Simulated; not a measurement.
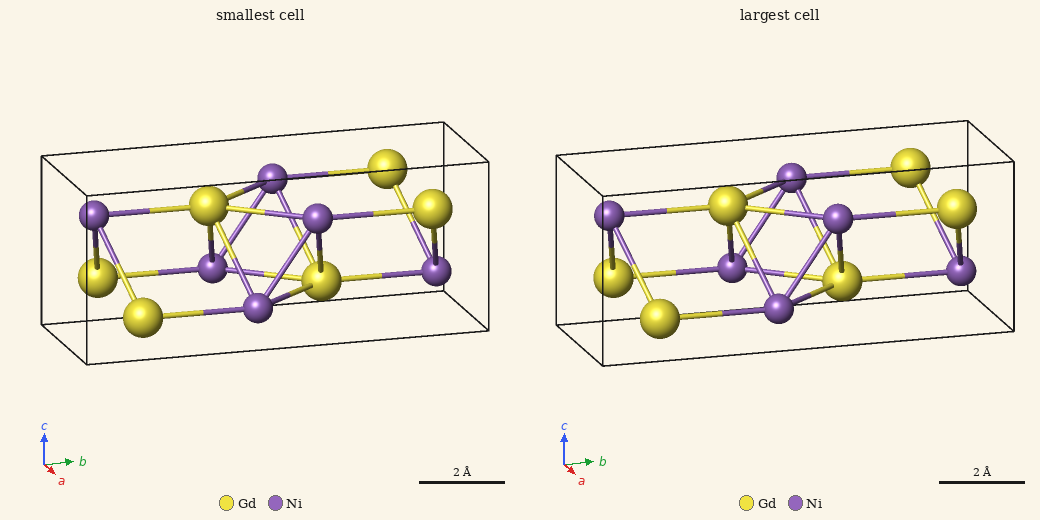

GdNi, space group Cmcm (No. 63), relaxed (cell and atoms, zero pressure) with four choices of dispersion term on top of PBEsol; the smallest and the largest of the relaxed conventional cells are drawn to one scale (sticks follow a distance rule). The start was a structure as deposited in the Crystallography Open Database.

Alike in all runs: unnamed code; functional PBEsol; potentials built-in PAW; cutoff 420 eV; k mesh 8 × 8 × 6 on the run's cell of 4 atoms; occupations fermi-dirac, width 0.05 eV; collinear spin, ferromagnetic start; no spin-orbit coupling. All runs are metallic.

| level | volume (Å³/atom) | a (Å) | b (Å) | c (Å) |
| --- | --- | --- | --- | --- |
| D3(BJ)-ATM | 18.64 | 3.624 | 9.944 | 4.139 |
| none | 19.50 | 3.701 | 10.136 | 4.157 |
| D4 | 19.08 | 3.663 | 10.032 | 4.154 |
| D3(BJ) | ? | ? | ? | ? |

Question: Fill in the row of D3(BJ).

Answer: Volume 18.48 Å³/atom; a 3.608 Å; b 9.912 Å; c 4.133 Å. That is the smallest volume of all.

Question: Order the levels by the relaxed volume, smallest first.

Answer: D3(BJ) (18.48 Å³/atom), D3(BJ)-ATM (18.64 Å³/atom), D4 (19.08 Å³/atom), none (19.50 Å³/atom). Rows within a few tenths of a per cent can't be told apart.

Caveat: semilocal functionals without U treat localised f shells poorly, and where the shell is open runs can settle in different occupations; the plane-wave basis is chosen anew once the cell has moved, so the energies of steps on either side of that aren't comparable; the relaxed volumes lie -11 to -6 % from the starting cell; pairwise dispersion terms can overbind metals strongly.

Run times: 4 timed runs behind this (inputs of 4 atoms) took 6.5 to 7 min of wall time each, on 2 threads of Arm Neoverse N1. For example: PBEsol+D3(BJ) cell relaxation, 6.5 min; PBEsol+D4 cell relaxation, 7 min; PBEsol cell relaxation, 7 min. Launch command: `dft run input.yaml --threads 2 --pin off --max-ram 5632MiB --backend cpu --events-out ev --progress --plain --runs-dir out`. Each time covers all that its run computed. The hosts were shared, and the program was a development build.
